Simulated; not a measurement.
# AgBr: geometry relaxation

- system: AgBr (Fm-3m, 2 atoms in the cell)
- method: DFT LDA, scalar-relativistic, plane waves, PAW, no spin polarisation

The structure derives from an entry of the Crystallography Open Database. It belongs to a series of runs on one base structure; here: relaxed at 12 GPa.

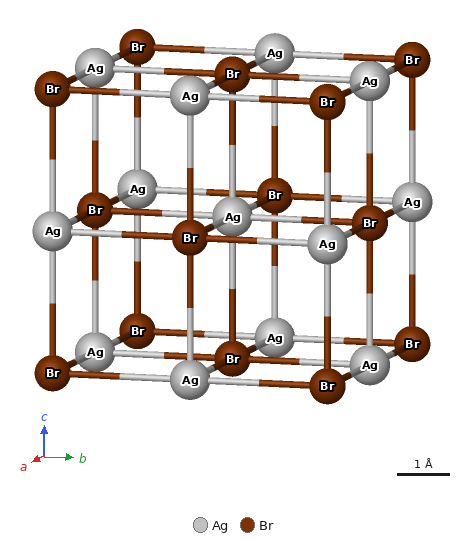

The starting structure (ball-and-stick view of the cell 4 times as large as that of the calculation, set on its symmetry axes, seen slightly off an axis). Near neighbours in the crystal (not all of them lie inside the picture): Ag has 6 Br at 2.79 Å; Br has 6 Ag at 2.79 Å.

Input
```yaml
crystal:
  lattice:
    - [0.0, 2.7918978539, 2.7918978539]
    - [2.7918978539, 0.0, 2.7918978539]
    - [2.7918978539, 2.7918978539, 0.0]
  atoms:
    - { symbol: Ag, position: [0.5, 0.5, 0.5] }
    - { symbol: Br, position: [0.0, 0.0, 0.0] }
basis:
  ecutwfc: 420
kpoints:
  mp_grid: { grid: [12, 12, 12] }
hamiltonian:
  xc: lda
scf:
  occupations: { method: fixed }
output:
  forces: true
  stress: true
  eigenvalues: true
relax:
  adjacent_minimum: "off"
  f_tol: 0.001
  max_steps: 60
  cell: { stress_tol: 0.02, p_target: 12.0 }
```

Machine: 1 thread of Intel Xeon @ 2.50GHz (Skylake/Cascade Lake), 192 GiB of memory available, shared host.

Run as:
```bash
dft run input.yaml --threads 1 --pin off --max-ram 1228MiB --backend cpu --events-out ev --progress --plain --runs-dir out
```

What the program printed
```
Engine: dft, x86_64-unknown-linux-gnu
Pseudopotentials: kind: paw
Pseudopotential: Ag, paw, valence charge 19, recommended cutoff 420 eV (normal), Ag.paw
Pseudopotential: Br, paw, valence charge 7, recommended cutoff 420 eV (normal), Br.paw
Functional definition: SPW92
  exchange = slater_x
  correlation = pw_c
Crystal: 2 atoms, lattice volume = 43.524 Å³
Basis set: ecut = 420 eV, 869 PW (Γ)
Bands: 17, of which v1, the nominal top of the filled ones, is band 13 counted from 1 (12 counted from 0)
Symmetry: 48 space group operations
Space group: Fm-3m (ITA 225), of the structure as read, at distance tolerance 3.5e-5 Å
k-points: 72 of 1728
Non-local potential: Ag, projectors of the file, l = 0: 3, l = 1: 2, l = 2: 2, l = 3: 1
Non-local potential: Br, projectors of the file, l = 0: 2, l = 1: 2, l = 2: 2
PAW form: soft (Blöchl's): semilocal exchange-correlation on the pseudo side does not see the compensation charge
PAW frozen core: Ag, regenerated for the run's functional, and the local potential with it (the file was generated under x = pbe(κ = 0.804, μ = 0.2195149727645171), c = pbe(β = 0.06672455060314922))
PAW frozen core: Br, regenerated for the run's functional, and the local potential with it (the file was generated under x = pbe(κ = 0.804, μ = 0.2195149727645171), c = pbe(β = 0.06672455060314922))
PAW one-centre angular grid: Ag, 590 points (default); XC on 64 Gauss nodes
PAW one-centre angular grid: Br, 110 points (default); XC on 64 Gauss nodes
Initial density: superposition of atomic densities (neutral atoms: chi_scale 0, normalization atom), corrected by the library's trained network
Initial wavefunctions: pseudopotential atomic-orbital guess
Functional: x = slater, c = lda
SCF iter   1: F=—  HF=-10152.480084 eV  |F-HF|=—  |Δ(HF+E_count)|=         —  Δρ=9.78e-3  dr2=3.35e-2  ethr=1.77e-3  ⟨swp⟩=5.0  Hψ=5067  notcnv=0  defer=137
preconditioner: auto → none  [insulator: Δε(μ)=0.282 eV  Ē_g=10.799 eV  n_scr=14 (ndim 8)  ℏωp=23.9 eV  f_vac=0.013  ε∞_Penn≈5.9]
SCF iter   2: F=—  HF=-10152.473766 eV  |F-HF|=—  |Δ(HF+E_count)|=   6.32e-3  Δρ=4.75e-3  dr2=6.76e-3  ethr=1.29e-4  ⟨swp⟩=2.8  Hψ=2712  notcnv=0  defer=139
SCF iter   3: F=—  HF=-10152.471834 eV  |F-HF|=—  |Δ(HF+E_count)|=   1.93e-3  Δρ=1.92e-3  dr2=6.93e-4  ethr=2.60e-5  ⟨swp⟩=2.8  Hψ=2111  notcnv=0  defer=140
SCF iter   4: F=—  HF=-10152.471681 eV  |F-HF|=—  |Δ(HF+E_count)|=   1.53e-4  Δρ=4.97e-4  dr2=5.36e-5  ethr=2.66e-6  ⟨swp⟩=2.4  Hψ=1859  notcnv=0  defer=140
SCF iter   5: F=—  HF=-10152.471649 eV  |F-HF|=—  |Δ(HF+E_count)|=   3.24e-5  Δρ=3.81e-5  dr2=2.52e-7  ethr=2.06e-7  ⟨swp⟩=1.2  Hψ=1306  notcnv=0  defer=1
SCF iter   6: F=-10152.471649 eV  HF=-10152.471649 eV  |F-HF|=3.08e-9  |Δ(HF+E_count)|=   2.80e-8  Δρ=4.78e-6  dr2=5.41e-9  ethr=3.85e-10  ⟨swp⟩=8.0  Hψ=6314  notcnv=0
SCF 1 converged in 6 iterations: F = -10152.471649 eV  dr2 = 5.41e-9
  greatest PAW one-centre occupation: 1.002 electrons in one spin orbital (limit 2), on the Ag atom at site 0 (counted from 0), in its partial waves of l = 0
relax step   1: F+E_penalty+E_count = -10152.47164863 eV  Δ(F+E_penalty+E_count) = +0.000e0 eV  max|allowed force component| = 3.287e-29 eV/Å  Δτ_max = 0.0000 Å  P = -0.000 GPa  Ω = 43.524 Å³  (6 SCF iters, dr2 threshold 1.00e-7 eV, accepted)
Crystal: 2 atoms, lattice volume = 37.464 Å³
Basis set: ecut = 420 eV, 725 PW (Γ)
Initial density: handed on by an earlier stage of this run
Initial wavefunctions: those handed on with the density
iter 1 solved again at ethr=8.33e-6 eV; its pass at ethr=3.10e-3 eV (dr2=2.17e-3 eV) is discarded
SCF iter   1: F=—  HF=-10152.245975 eV  |F-HF|=—  |Δ(HF+E_count)|=         —  Δρ=3.03e-3  dr2=2.18e-3  ethr=8.33e-6  ⟨swp⟩=2.4  Hψ=8317  notcnv=0  defer=140
preconditioner: auto → none  [insulator: Δε(μ)=0.499 eV  Ē_g=11.754 eV  n_scr=14 (ndim 8)  ℏωp=25.7 eV  f_vac=0.000  ε∞_Penn≈5.8]
SCF iter   2: F=—  HF=-10152.245376 eV  |F-HF|=—  |Δ(HF+E_count)|=   5.99e-4  Δρ=1.22e-3  dr2=4.40e-4  ethr=8.33e-6  ⟨swp⟩=2.1  Hψ=2016  notcnv=0  defer=139
SCF iter   3: F=—  HF=-10152.245270 eV  |F-HF|=—  |Δ(HF+E_count)|=   1.06e-4  Δρ=7.90e-4  dr2=1.52e-4  ethr=1.69e-6  ⟨swp⟩=2.2  Hψ=1962  notcnv=0  defer=139
SCF iter   4: F=—  HF=-10152.245228 eV  |F-HF|=—  |Δ(HF+E_count)|=   4.26e-5  Δρ=8.82e-5  dr2=1.52e-6  ethr=5.84e-7  ⟨swp⟩=2.7  Hψ=2034  notcnv=0  defer=18
SCF iter   5: F=-10152.245227 eV  HF=-10152.245227 eV  |F-HF|=8.52e-9  |Δ(HF+E_count)|=   4.68e-7  Δρ=1.82e-5  dr2=4.44e-8  ethr=7.69e-10  ⟨swp⟩=8.6  Hψ=6868  notcnv=0
SCF 2 converged in 5 iterations: F = -10152.245227 eV  dr2 = 4.44e-8
relax step   2: F+E_penalty+E_count = -10152.24522712 eV  Δ(F+E_penalty+E_count) = +2.264e-1 eV  max|allowed force component| = 3.602e-29 eV/Å  Δτ_max = 0.0000 Å  P = +14.065 GPa  Ω = 37.464 Å³  energy of the carried Pulay correction = +1.241e-3 eV  (5 SCF iters, dr2 threshold 2.00e-7 eV, accepted)
Crystal: 2 atoms, lattice volume = 38.245 Å³
iter 1 solved again at ethr=3.59e-7 eV; its pass at ethr=3.10e-3 eV (dr2=9.35e-5 eV) is discarded
SCF iter   1: F=—  HF=-10152.307300 eV  |F-HF|=—  |Δ(HF+E_count)|=         —  Δρ=5.17e-4  dr2=9.21e-5  ethr=3.59e-7  ⟨swp⟩=2.2  Hψ=7263  notcnv=0  defer=134
preconditioner: auto → none  [insulator: Δε(μ)=0.474 eV  Ē_g=11.630 eV  n_scr=14 (ndim 8)  ℏωp=25.5 eV  f_vac=0.000  ε∞_Penn≈5.8]
SCF iter   2: F=—  HF=-10152.307274 eV  |F-HF|=—  |Δ(HF+E_count)|=   2.64e-5  Δρ=2.26e-4  dr2=1.73e-5  ethr=3.54e-7  ⟨swp⟩=2.0  Hψ=1876  notcnv=0  defer=139
SCF iter   3: F=—  HF=-10152.307269 eV  |F-HF|=—  |Δ(HF+E_count)|=   4.51e-6  Δρ=1.25e-4  dr2=3.68e-6  ethr=6.66e-8  ⟨swp⟩=2.1  Hψ=1817  notcnv=0  defer=136
SCF iter   4: F=—  HF=-10152.307268 eV  |F-HF|=—  |Δ(HF+E_count)|=   7.70e-7  Δρ=4.90e-5  dr2=6.75e-7  ethr=1.42e-8  ⟨swp⟩=2.7  Hψ=2083  notcnv=0  defer=137
SCF iter   5: F=-10152.307268 eV  HF=-10152.307268 eV  |F-HF|=1.53e-8  |Δ(HF+E_count)|=   2.23e-7  Δρ=1.05e-5  dr2=3.04e-8  ethr=7.69e-10  ⟨swp⟩=9.2  Hψ=6543  notcnv=0
SCF 3 converged in 5 iterations: F = -10152.307268 eV  dr2 = 3.04e-8
relax step   3: F+E_penalty+E_count = -10152.30726811 eV  Δ(F+E_penalty+E_count) = -6.204e-2 eV  max|allowed force component| = 3.918e-29 eV/Å  Δτ_max = 0.0000 Å  P = +11.490 GPa  Ω = 38.245 Å³  energy of the carried Pulay correction = +1.071e-3 eV  (5 SCF iters, dr2 threshold 2.00e-7 eV, accepted)
Crystal: 2 atoms, lattice volume = 38.088 Å³
iter 1 solved again at ethr=1.15e-8 eV; its pass at ethr=3.10e-3 eV (dr2=3.00e-6 eV) is discarded
SCF iter   1: F=—  HF=-10152.295775 eV  |F-HF|=—  |Δ(HF+E_count)|=         —  Δρ=9.20e-5  dr2=2.80e-6  ethr=1.15e-8  ⟨swp⟩=3.0  Hψ=7261  notcnv=0  defer=46
preconditioner: auto → none  [insulator: Δε(μ)=0.478 eV  Ē_g=11.654 eV  n_scr=14 (ndim 8)  ℏωp=25.5 eV  f_vac=0.000  ε∞_Penn≈5.8]
SCF iter   2: F=—  HF=-10152.295774 eV  |F-HF|=—  |Δ(HF+E_count)|=   7.72e-7  Δρ=4.06e-5  dr2=5.70e-7  ethr=1.08e-8  ⟨swp⟩=2.0  Hψ=1861  notcnv=0  defer=50
SCF iter   3: F=-10152.295774 eV  HF=-10152.295774 eV  |F-HF|=5.49e-8  |Δ(HF+E_count)|=   1.54e-7  Δρ=2.19e-5  dr2=1.09e-7  ethr=7.69e-10  ⟨swp⟩=8.0  Hψ=6611  notcnv=0
SCF 4 converged in 3 iterations: F = -10152.295774 eV  dr2 = 1.09e-7
relax step   4: F+E_penalty+E_count = -10152.29577373 eV  Δ(F+E_penalty+E_count) = +1.149e-2 eV  max|allowed force component| = 1.394e-29 eV/Å  Δτ_max = 0.0000 Å  P = +11.984 GPa  Ω = 38.088 Å³  energy of the carried Pulay correction = +1.105e-3 eV  (3 SCF iters, dr2 threshold 2.00e-7 eV, accepted)
Initial wavefunctions: pseudopotential atomic-orbital guess (no wavefunctions were taken with the density)
iter 1 solved again at ethr=8.70e-8 eV; its pass at ethr=3.10e-3 eV (dr2=2.26e-5 eV) is discarded
SCF iter   1: F=—  HF=-10152.294493 eV  |F-HF|=—  |Δ(HF+E_count)|=         —  Δρ=2.10e-4  dr2=2.11e-6  ethr=8.70e-8  ⟨swp⟩=4.2  Hψ=9169  notcnv=0  defer=139
preconditioner: auto → none  [insulator: Δε(μ)=0.479 eV  Ē_g=11.654 eV  n_scr=14 (ndim 8)  ℏωp=25.5 eV  f_vac=0.000  ε∞_Penn≈5.8]
SCF iter   2: F=—  HF=-10152.294498 eV  |F-HF|=—  |Δ(HF+E_count)|=   4.29e-6  Δρ=1.04e-4  dr2=7.63e-7  ethr=8.12e-9  ⟨swp⟩=2.0  Hψ=2151  notcnv=0  defer=137
SCF iter   3: F=—  HF=-10152.294498 eV  |F-HF|=—  |Δ(HF+E_count)|=   3.13e-7  Δρ=4.20e-5  dr2=4.59e-7  ethr=2.93e-9  ⟨swp⟩=2.0  Hψ=1796  notcnv=0  defer=137
SCF iter   4: F=—  HF=-10152.294498 eV  |F-HF|=—  |Δ(HF+E_count)|=   1.36e-7  Δρ=5.23e-6  dr2=4.54e-9  ethr=1.77e-9  ⟨swp⟩=2.1  Hψ=2019  notcnv=0  defer=137
SCF iter   5: F=—  HF=-10152.294498 eV  |F-HF|=—  |Δ(HF+E_count)|=  4.86e-10  Δρ=1.42e-6  dr2=1.96e-10  ethr=1.74e-11  ⟨swp⟩=2.2  Hψ=1796  notcnv=0  defer=137
SCF iter   6: F=-10152.294498 eV  HF=-10152.294498 eV  |F-HF|=3.64e-12  |Δ(HF+E_count)|=  1.27e-11  Δρ=8.88e-8  dr2=1.27e-12  ethr=1.00e-12  ⟨swp⟩=8.5  Hψ=8026  notcnv=0
SCF 5 converged in 6 iterations: F = -10152.294498 eV  dr2 = 1.27e-12
relax step   5: F+E_penalty+E_count = -10152.29449774 eV  Δ(F+E_penalty+E_count) = +1.276e-3 eV  max|allowed force component| = 5.193e-29 eV/Å  Δτ_max = 0.0000 Å  P = +11.989 GPa  Ω = 38.088 Å³  stress off target by 1.07e-2 GPa  SCF on the basis re-selected at this cell (its energy is not comparable with the rows above)  (6 SCF iters)
```

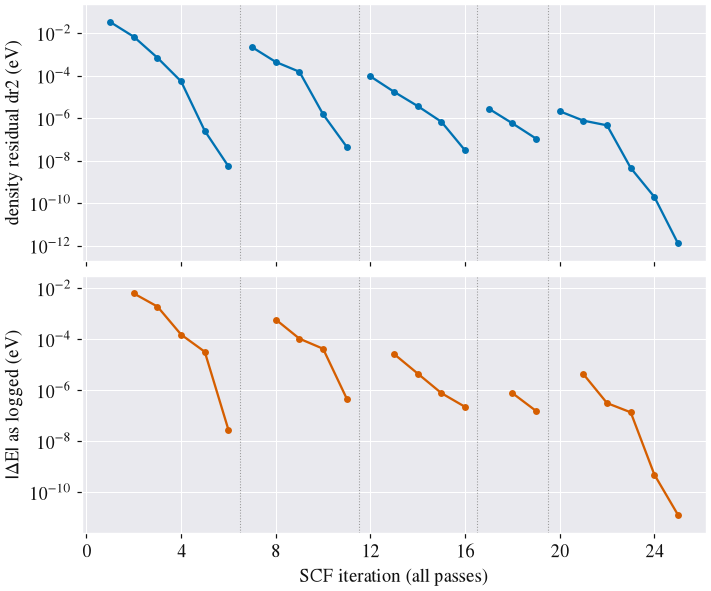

Convergence of the self-consistent field: density residual dr2 and size of the energy change against the SCF iteration. The dotted lines part the SCF passes of the relaxation: geometry steps, rejected trials and re-solves on a re-selected basis. The 5 passes take 3 to 6 iterations each, 25 in all.

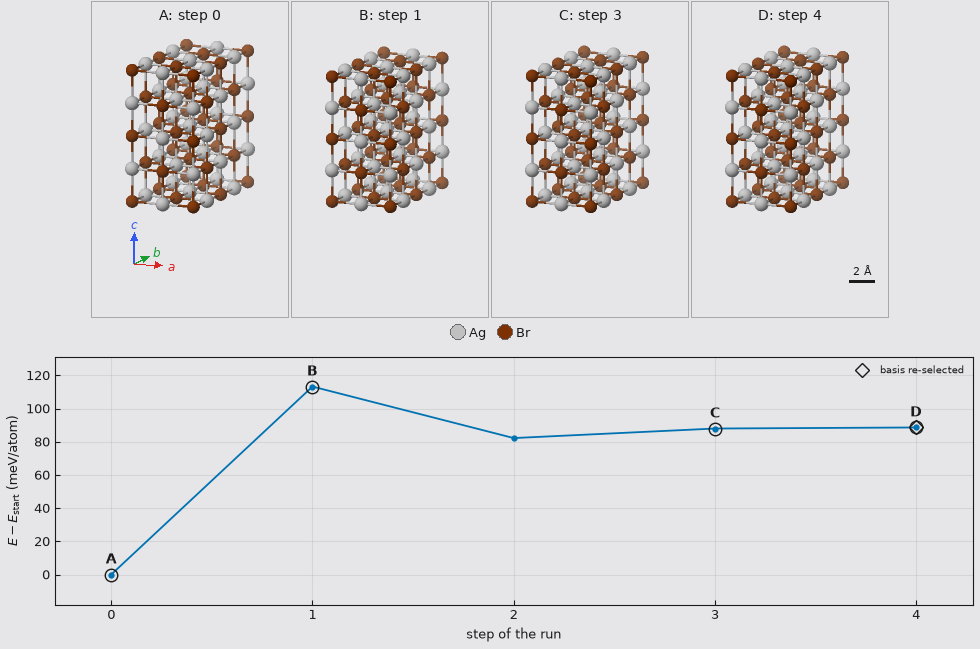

Frames of the relaxation (ball-and-stick view of the cell 4 times as large as that of the calculation, set on its symmetry axes, repeated 1 × 2 × 2, seen slightly off an axis) above the curves, on which the letters mark them (the first geometry is step 0 here and step 1 in the log).

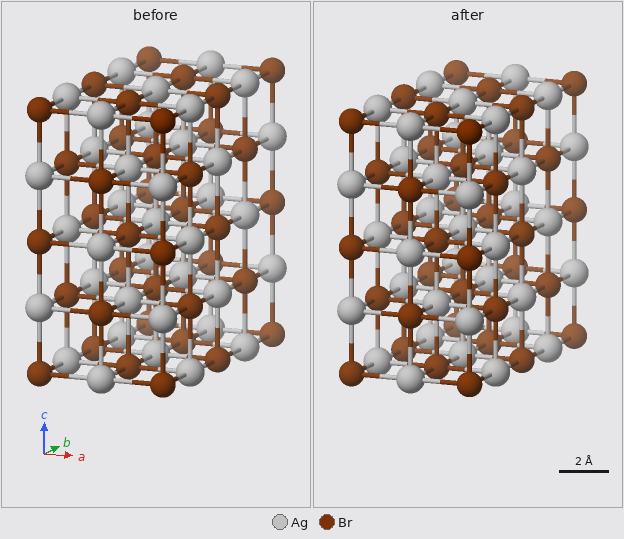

Before (left) and after (right) the relaxation, at one scale (ball-and-stick view of the cell 4 times as large as that of the calculation, set on its symmetry axes, repeated 1 × 2 × 2, seen slightly off an axis). After 3 geometry steps the energy has risen by 87.9 meV per atom. With the target pressure of 12 GPa, the enthalpy E + pV changes by −116 meV per atom. All forces vanish by symmetry, so only the cell relaxes. The pressure goes from 0.00 to 11.99 GPa. The atoms keep their places relative to the cell (all moves are under 0.005 Å). Cell: a = b = c 5.584 → 5.341 Å (−4.3 %). Volume −12.5 %. Among the contacts that change: Ag1–Br2 2.792 → 2.670 Å. The space group stays Fm-3m (No. 225). A last SCF at the same geometry on a re-selected plane-wave basis shifts the energy by +0.6 meV per atom. (Atoms are counted from 1 in the order of the input.)

```
basis re-selected at this cell: Δ(F+E_penalty+E_count) = +1.276e-3 eV, ΔP = +0.005 GPa vs the last step (what re-selecting the basis moved, of the pressure what is left beyond the Pulay correction that the steps carried, after the strain that the cell walked since its last selection, with what the two solves' SCF thresholds leave and, on support functions, any second-order correction that the steps lacked; it is no measure of the basis error at this ecutwfc). This SCF's stress stands 1.07e-2 GPa from its target on what of the cell is left free (relax.cell.stress_tol is 2.00e-2 GPa) and its largest allowed force component is 5.19e-29 eV/Å (relax.f_tol is 1.00e-3 eV/Å): within both
SCF converged after 6 iterations
Free energy (F): -10152.294498 eV
Harris-Foulkes:  -10152.294498 eV  (|F-HF|=3.64e-12)
Internal energy: -10152.294498 eV  (E = F + TS)
E sigma→0 (E₀):  -10152.294498 eV
Fermi energy:    11.994384 eV
--- Per-component energies (eV) ---
  E_band       = -291.350124
  E_kinetic    = 667.207135
  E_local      = -3005.051702  (includes V_loc(G=0)·N_el)
  E_nonlocal   = 161.848076
  E_hartree    = 1327.616542
  E_xc         = -445.979755
  E_vxc        = -340.885927  (∫ρ·V_xc dr)
  E_paw        = -5934.055977  (= ΣΔE_a)
  E_vpaw       = -429.701092  (= ΣTr[D̂ρ^β])
  E_aug_tail   = 0.000246  (compensation charges beyond the density's cutoff)
  E_ewald      = -2924.810381
  E_core_change = 0.931319  (= ΣΔE_core)
  E_smearing   = -0.000000  (= −TS)
  E_closure    = 0.000000  (closes the sum)
  Σ components = -10152.294498   (vs F -10152.294498, Δ=0.00e0)
--- Forces (eV/Å), atoms counted from 1 ---
  atom   1  Ag     0.00000000    -0.00000000    -0.00000000
  atom   2  Br     0.00000000     0.00000000    -0.00000000
  max |Σ_I F_I| component: 1.15e-28 eV/Å
--- Stress (GPa, compression-positive) ---
       11.989327      -0.000000      -0.000000
       -0.000000      11.989327      -0.000000
       -0.000000      -0.000000      11.989327
  P = ⅓ Tr σ = 11.9893 GPa (119.893 kbar)
--- Band table (eV; the first three rows and the last of 72) ---
  k-point 0: bands = ["-78.9353", "-42.5340", "-42.5340", "-42.5340", "-4.7970", "7.9556", "7.9556", "7.9556", "7.9691", "7.9691", "9.2019", "9.2019", "9.2019", "12.4728", "21.8001", "21.8001", "21.8001"]
  k-point 1: bands = ["-78.9353", "-42.5344", "-42.5341", "-42.5341", "-4.7480", "7.6809", "7.6809", "7.7652", "7.9900", "7.9900", "8.9212", "9.5406", "9.5406", "13.0012", "20.7591", "21.6893", "21.6893"]
  k-point 2: bands = ["-78.9352", "-42.5355", "-42.5342", "-42.5342", "-4.6096", "7.0681", "7.1952", "7.1952", "8.0815", "8.0815", "8.6981", "10.1743", "10.1743", "14.0441", "19.6398", "21.0235", "21.0235"]
  k-point 71: bands = ["-78.9350", "-42.5378", "-42.5378", "-42.5363", "-3.8721", "6.0929", "6.2842", "6.2842", "8.6627", "8.7455", "8.7455", "8.7962", "9.6085", "15.9636", "18.9754", "19.4810", "19.4810"]
--- Relaxed structure (4 steps of the walk, 4 accepted, 1 SCFs on fresh bases) ---
  F+E_penalty+E_count = -10152.29449774 eV   max|allowed force component| = 5.193e-29 eV/Å   (the final SCF, on the basis selected at the relaxed cell)
  cell:  # Å, volume = 38.0881 Å³
    - [-1.6942101307548367e-33, 2.670461095810509, 2.6704610958105093]
    - [2.670461095810509, -2.6878087473524238e-33, 2.6704610958105093]
    - [2.670461095810509, 2.670461095810509, -7.388278745869135e-34]
  atoms:
    - { symbol: Ag, position: [0.5, 0.5, 0.5] }
    - { symbol: Br, position: [-2.6946415080406528e-37, 4.041962262276646e-37, 9.431245279717305e-37] }
```

Trajectory as extended XYZ (Å, eV, eV/Å), 5 frames, from step=1 to step=5
```
2
Lattice="0.0000 2.7919 2.7919 2.7919 0.0000 2.7919 2.7919 2.7919 0.0000" Properties=species:S:1:pos:R:3:forces:R:3 step=1 energy=-10152.47165 pressure_GPa=-0.00
Ag    2.7919    2.7919    2.7919    0.0000   0.0000   0.0000
Br    0.0000    0.0000    0.0000    0.0000   0.0000   0.0000
2
Lattice="0.0000 2.6558 2.6558 2.6558 0.0000 2.6558 2.6558 2.6558 0.0000" Properties=species:S:1:pos:R:3:forces:R:3 step=2 energy=-10152.24523 pressure_GPa=14.07
Ag    2.6558    2.6558    2.6558    0.0000   0.0000   0.0000
Br    0.0000    0.0000    0.0000    0.0000   0.0000   0.0000
2
Lattice="0.0000 2.6741 2.6741 2.6741 0.0000 2.6741 2.6741 2.6741 0.0000" Properties=species:S:1:pos:R:3:forces:R:3 step=3 energy=-10152.30727 pressure_GPa=11.49
Ag    2.6741    2.6741    2.6741    0.0000   0.0000   0.0000
Br    0.0000    0.0000    0.0000    0.0000   0.0000   0.0000
2
Lattice="0.0000 2.6705 2.6705 2.6705 0.0000 2.6705 2.6705 2.6705 0.0000" Properties=species:S:1:pos:R:3:forces:R:3 step=4 energy=-10152.29577 pressure_GPa=11.98
Ag    2.6705    2.6705    2.6705    0.0000   0.0000   0.0000
Br    0.0000    0.0000    0.0000    0.0000   0.0000   0.0000
2
Lattice="0.0000 2.6705 2.6705 2.6705 0.0000 2.6705 2.6705 2.6705 0.0000" Properties=species:S:1:pos:R:3:forces:R:3 step=5 energy=-10152.29450 pressure_GPa=11.99
Ag    2.6705    2.6705    2.6705    0.0000   0.0000   0.0000
Br    0.0000    0.0000    0.0000    0.0000   0.0000   0.0000
```

Summary

- outcome: converged
- space group (tolerance 0.01 Å): Fm-3m (225)
- electrons treated: 26
- free energy: −10152.2945 eV
- Fermi energy: 11.994 eV
- gap on the k-point mesh: 0.48 eV
- pressure: 11.99 GPa
- final volume: 38.09 Å³
- largest force (length of the vector) at the end: under 0.001 eV/Å
- final cell: a = 3.777 Å, b = 3.777 Å, c = 3.777 Å, α = 60.00°, β = 60.00°, γ = 60.00°
- wall time: 17 s
- peak memory: 0.41 GiB

Notes

The cell was relaxed to the target pressure of the input; what is minimised is then the enthalpy E + pV.
